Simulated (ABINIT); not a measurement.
System: layered hexagonal BN, space group P6_3/mmc (No. 194), 4 atoms in the cell.

```cif
data_structure
_symmetry_space_group_name_H-M 'P 1'
_symmetry_Int_Tables_number 1
_cell_length_a 2.4982
_cell_length_b 2.4982
_cell_length_c 6.6357
_cell_angle_alpha 90.000
_cell_angle_beta 90.000
_cell_angle_gamma 120.000
_cell_volume 35.87
loop_
_atom_site_label
_atom_site_type_symbol
_atom_site_fract_x
_atom_site_fract_y
_atom_site_fract_z
_atom_site_occupancy
N1 N 0.66667 0.33333 0.25000 1
N2 N 0.33333 0.66667 0.75000 1
B1 B 0.66667 0.33333 0.75000 1
B2 B 0.33333 0.66667 0.25000 1
```

Level of theory: PBEsol, PseudoDojo NC SR PBEsol v0.4 stringent, no spin polarisation, no spin-orbit coupling, 12×12×4 k mesh, 1143 eV cutoff, Fermi-Dirac smearing of 0.05 eV; code ABINIT.

Predict the main features of the band structure. The path is Γ–M–K–Γ–A–L–H–A.

The bands leave a gap. The gap along this path is 4.17 eV and indirect, from the valence-band top between K and Γ to the conduction-band bottom at M; the smallest direct gap is 4.62 eV, at H. At H the top valence band lies only 0.04 eV lower. The top valence band spans 3.5 eV and the lowest conduction band 4.1 eV. The direct gaps are 4.64 eV at M, 8.77 eV at A and 4.93 eV at K.

LDA, GGA and most meta-GGA functionals understate gaps.

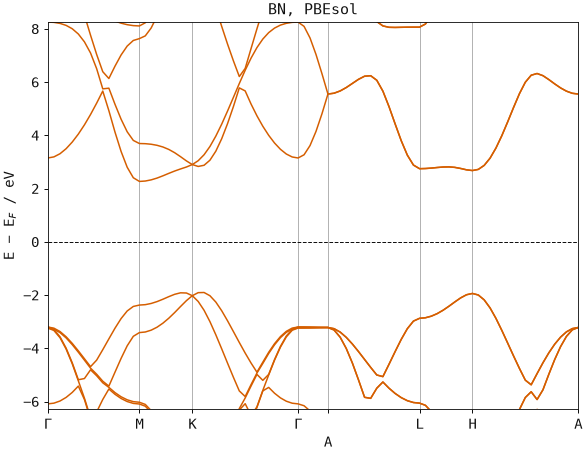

Band structure. Energies are counted from the Fermi level. The path runs straight from each named point to the next.

Cost: the PBEsol band structure behind this (4 atoms in its input) needed 2.3 min of wall time on one thread of Arm Neoverse V1. Command: `abinit run.abi > log 2>&1`. The host was shared with other jobs.
